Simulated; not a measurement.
System: CoO, space group I4/mmm (No. 139).

Structure:
```yaml
crystal:
  lattice:
    - [-1.50800, 1.50800, 2.10725]
    - [1.50800, -1.50800, 2.10725]
    - [1.50800, 1.50800, -2.10725]
  atoms:
    - { symbol: Co, position: [0.00000, 0.00000, 0.00000] }
    - { symbol: O, position: [0.50000, 0.50000, 0.00000] }
```

Input of one of the runs behind the figure:
```
crystal:
  lattice:
    - [-1.5080001529, 1.5080001529, 2.1072499549]
    - [1.5080001529, -1.5080001529, 2.1072499549]
    - [3.0160003058, 3.0160003058, -4.2144999098]
  atoms:
    - { symbol: Co, position: [0.0, 0.0, 0.0], spin: 3.0 }
    - { symbol: O, position: [0.5, 0.5, 0.0] }
    - { symbol: Co, position: [0.0, 0.0, 0.5], spin: -3.0 }
    - { symbol: O, position: [0.5, 0.5, 0.5] }
basis:
  ecutwfc: 420
kpoints:
  mp_grid: { grid: [20, 20, 10] }
hamiltonian:
  xc: pbesol
scf:
  occupations: { method: gaussian, width: 0.1 }
  lower_state_search: "off"
output:
  forces: true
  stress: true
  eigenvalues: true
  populations: true
magnetization:
  spin_polarized: true
```

Launched with:
```bash
dft run input.yaml --threads 1 --pin off --max-ram 2560MiB --backend cpu --events-out ev --progress --plain --runs-dir out
```

Method: several magnetic starts of one crystal ranked at fixed atoms, signs over the magnetic atoms (u up, d down), a propagation vector with a half doubling the cell with reversed moments; plane-wave DFT of a periodic cell. Level: PBEsol.

```tsv
setting	value
cell charge	0 e
exact exchange fraction	0
potentials	PAW default
wave cutoff	420 eV
k mesh	20x20x20
occupation rule	Gaussian
occupation width	0.1 eV
```

The k mesh is that of the cell as given; doubled cells use half as many points along the doubled vectors; key: 1 = non-magnetic; 2 = ferromagnetic; 3 = parallel large; 4 = antiferromagnetic doubled q=(0 0 1/2); 5 = antiferromagnetic doubled q=(0 1/2 0); 6 = antiferromagnetic doubled q=(1/2 1/2 1/2); 7 = parallel small.

What does the calculation give for the energy above the lowest of each magnetic start?

No. 7 ended non-magnetic. Among these starts the lowest is no. 5; the next, no. 2, is 72 meV/atom higher.

```tsv
magnetic start	energy above the lowest (meV/atom)	largest site moment (μB)	final order
no. 1	315	0.000	non-magnetic
no. 2	72	2.491	ferromagnetic
no. 3	72	2.491	ferromagnetic
no. 4	111	2.254	antiferromagnetic
no. 5	0	2.355	antiferromagnetic
no. 6	116	2.238	antiferromagnetic
no. 7	315	0.000	non-magnetic
```

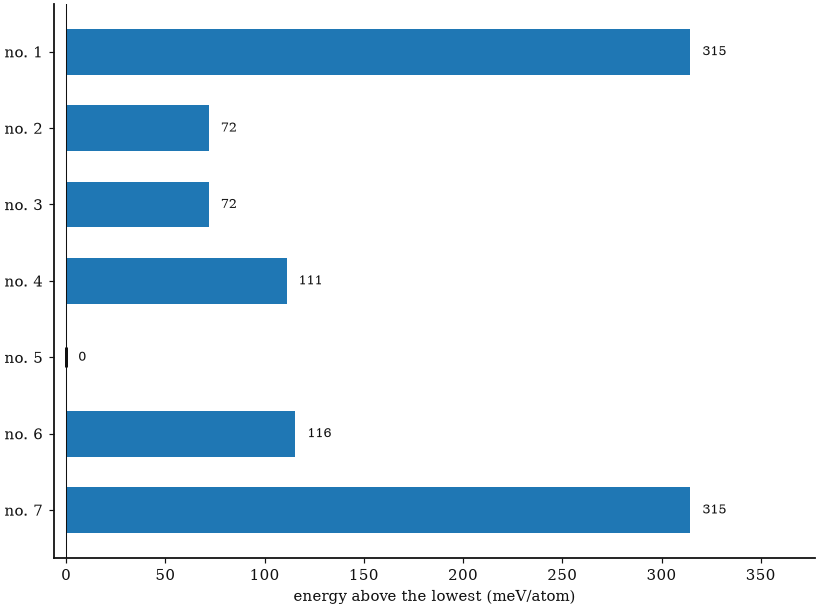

Limits of the calculation: in some of the runs the starting moments died away; the state may not be the lowest.

Run times: 7 timed runs behind this (PBEsol single point; inputs of 2 to 4 atoms) took 5.6 s to 1.8 min of wall time each (median 38 s), on one thread of Intel Xeon 6975P-C (Granite Rapids). The hosts were shared with other jobs. The program was a development build.
